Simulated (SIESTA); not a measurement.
## Energy of Ca along an even scaling of the cell

System: Ca (Fm-3m, 1 atom in the cell).
Method: Kohn-Sham DFT of a periodic cell, PBE, PseudoDojo 0.4 standard, converted to PSML, no spin polarisation (SIESTA 5.4.2).

The 7 runs differ only in the geometry, by an even scaling of the cell at fixed fractional positions. The structure derives from an entry of the Crystallography Open Database.

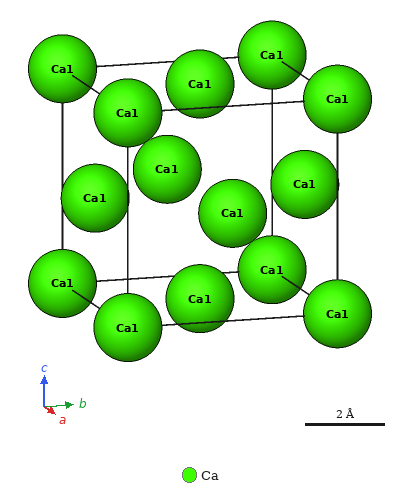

Figure 1. The structure of run 4 (spheres-only view of the cell 4 times as large as that of the calculation, set on its symmetry axes, seen slightly off an axis; atoms are numbered from 1 in the order of the input). An atom can appear more than once, as a periodic image.

**Input of run 4**
```
SystemName                      Calcium
SystemLabel                     Ca
NumberOfSpecies                 1
NumberOfAtoms                   1
%block ChemicalSpeciesLabel
  1  20 Ca
%endblock ChemicalSpeciesLabel
%include structure.fdf

%block kgrid.MonkhorstPack
    8   0   0  0.0
    0   8   0  0.0
    0   0   8  0.0
%endblock kgrid.MonkhorstPack
XC.Functional                   GGA
XC.Authors                      PBE
PAO.BasisSize                   DZP
PAO.EnergyShift                 0.003 Ry
Mesh.Cutoff                     800 Ry
OccupationFunction              FD
ElectronicTemperature           0.05 eV
MaxSCFIterations                120
SCF.MustConverge                false
SCF.Mixer.Method                Pulay
SCF.Mixer.Weight                0.25
SCF.Mixer.History               8
SCF.DM.Tolerance                5.0e-05
SCF.H.Tolerance                 1.0e-03 eV
WriteForces                     true
Charge.Mulliken                 end
Charge.Hirshfeld                end
Charge.Voronoi                  end
SaveRho                         true
SaveElectrostaticPotential      true
%block PAO.Basis
  Ca 5
  n=3 0 2
    3.547 0.000
  n=4 0 2
    9.500 0.000
  n=3 1 2
    4.081 0.000
  n=4 1 1
    9.500
  n=3 2 1
    7.000
%endblock PAO.Basis
```

**File structure.fdf of run 4**
```
LatticeConstant                 1.0 Ang
%block LatticeVectors
     0.0000000000     2.7942000000     2.7942000000
     2.7942000000     0.0000000000     2.7942000000
     2.7942000000     2.7942000000     0.0000000000
%endblock LatticeVectors
AtomicCoordinatesFormat         Fractional
%block AtomicCoordinatesAndAtomicSpecies
     0.0000000000     0.0000000000     0.0000000000  1  Ca
%endblock AtomicCoordinatesAndAtomicSpecies
```

Command:
```bash
siesta Ca.fdf > Ca.out 2>&1
```

Run 6 has the same physical settings and fractional positions; its lattice vectors (Å) are:
```
   0.000000    2.830970    2.830970
   2.830970    0.000000    2.830970
   2.830970    2.830970    0.000000
```

**Results, with one run withheld**

```csv
run,volume per atom (Å³),"free energy per atom, from the lowest run given (meV)",pressure (GPa)
1,41.014,2.60,0.63
2,41.886,0.29,0.23
3,42.759,0.00,−0.12
4,43.632,1.60,−0.45
5,44.504,4.90,−0.76
6,45.377,?,?
7,46.250,16.10,−1.28
```

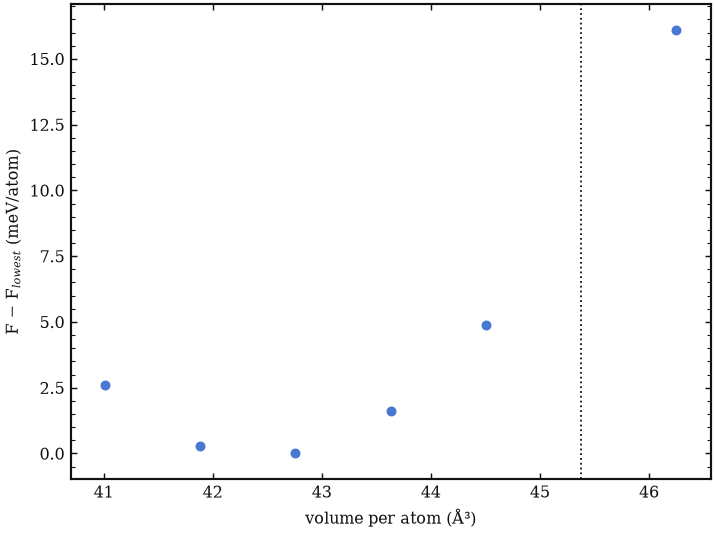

Figure 2. Free energy per atom of the runs given; the dotted line marks run 6.

Fit the runs given and predict run 6.

A cubic polynomial in V^(−2/3) (the Birch–Murnaghan form), fitted to the 6 runs given, misses them by at most 0.01 meV per atom. With x = V^(−2/3) − 0.08112 Å⁻², it reads F = 0.74516 − 1627 x + 7.7097e+05 x² − 3.6028e+06 x³ (meV per atom). At run 6 it gives 9.78 meV per atom, and the run itself gives 9.77. The slope of the fit gives a pressure −dF/dV of −1.03 GPa there, and the run prints −1.03 GPa. The fit has its minimum at 42.445 Å³ per atom, where V d²F/dV² gives 17.2 GPa: the bulk modulus at this level, since symmetry fixes the shape and the positions.

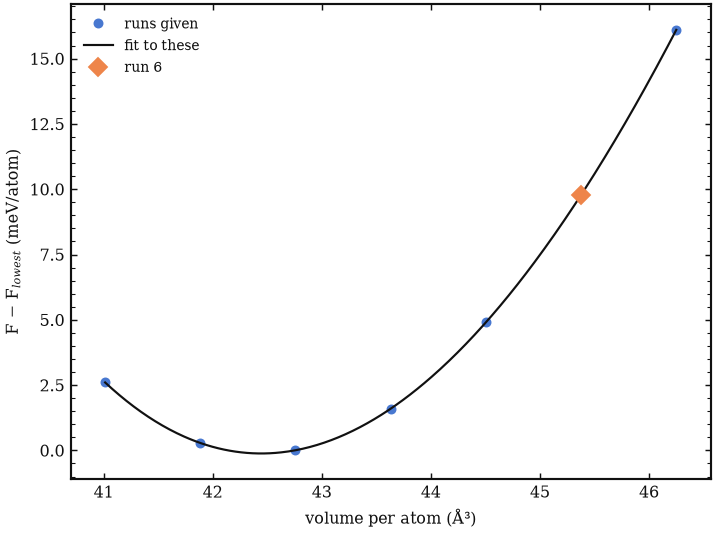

Figure 3. The fit and the withheld run.

**Some lines of the output (run 6)**
```
[...]
outcell: Cell volume (Ang**3)        :     45.3770
stepf: Fermi-Dirac step function
siesta: Etot    =     -1053.205194
siesta: FreeEng =     -1053.217693
        iscf     Eharris(eV)        E_KS(eV)     FreeEng(eV)     dDmax    Ef(eV) dHmax(eV)
siesta: E_KS(eV) =            -1053.2106
siesta: E_KS - E_eggbox =     -1053.2106
siesta: Etot    =     -1053.210646
siesta: FreeEng =     -1053.223176
siesta:         Fermi =      -4.288434
siesta: Cell volume =         45.377002 Ang**3
    Orbital volume contribution        =           1.956201 eV
```

Notes: Points of doubt noted for this run: mulliken charges of long orbitals. With a small basis of atomic orbitals these values can differ much from converged plane-wave results.

Cost: 7 timed runs behind this (PBE single point) took 43 to 58 s of wall time each (median 51 s), on one thread of Intel Xeon Platinum 8259CL (Skylake/Cascade Lake). Launch command of the longest: `siesta < Ca.fdf > Ca.out 2>&1`. The hosts were shared with other jobs.
